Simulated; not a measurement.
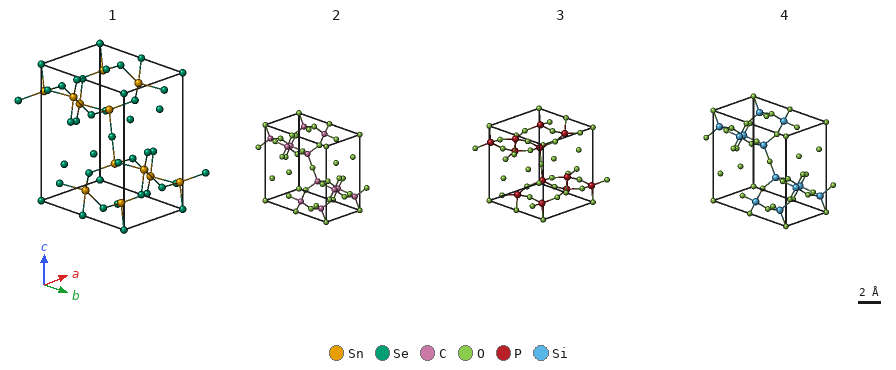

One structure type (space group Imma for the parent) with different elements on its sites, each relaxed in cell and atoms to zero pressure (within 0.1 GPa). A ball-and-stick model of the conventional cell (2 times the calculation's cell), seen from a free direction. Lengths and directions refer to the drawn axes.

Level of theory: DFT LDA, scalar-relativistic, plane waves, PAW. Set-up: plane-wave cutoff 420 eV; occupations gaussian; no spin polarisation. The k-mesh is chosen for each cell (6×6×6, 8×8×8). Smearing widths differ between the runs.

**Give the formulas, and rank the crystals by volume per atom, smallest first.**

2 = CO2 (10.8 Å³), 3 = PO2 (13.9 Å³), 4 = SiO2 (18.3 Å³), 1 = SnSe2 (46.1 Å³).

**Which have a band gap?**

SnSe2: metallic; CO2: 4.32 eV; PO2: metallic; SiO2: 5.43 eV.

Time and hardware: 4 of the runs behind this (LDA cell relaxation; inputs of 12 atoms) took 30 s to 6.4 min of wall time each, on 2 threads of Arm Neoverse V2. The hosts were shared, and the program was a development build.
